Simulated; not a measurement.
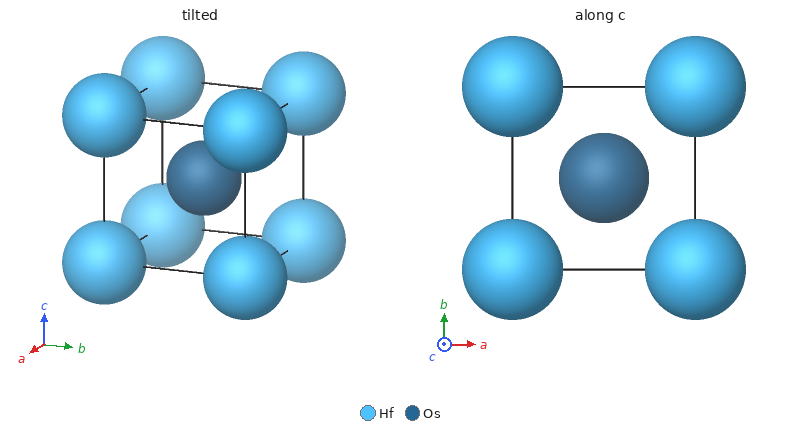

We look at a spheres-only model of the crystal slightly off an axis and along the c axis. The wireframe shows the conventional unit cell.

### Determine the stoichiometry.

HfOs. The cell holds 1 Hf, 1 Os, counting shared atoms by their share.

### What are the crystal system and the lattice centring?

Primitive cubic.

### Which space group does it belong to?

Pm-3m (No. 221), with Hf on 1a and Os on 1b.

### What is the name of this structure type?

Caesium chloride (CsCl, B2) type.

The model was built from a structure as deposited in the Crystallography Open Database. Later steps of the study changed the cell or its atoms. The program was used for an electronic-structure calculation on it.

At this level of theory the cell isn't at rest (compressed, at 25 GPa), so its distances can differ from those at equilibrium, the more so the softer the solid.

Time and hardware: the PBE single point behind this (2 atoms in its input) took 5.2 s of wall time on one thread (processor not recorded). The program was a development build.
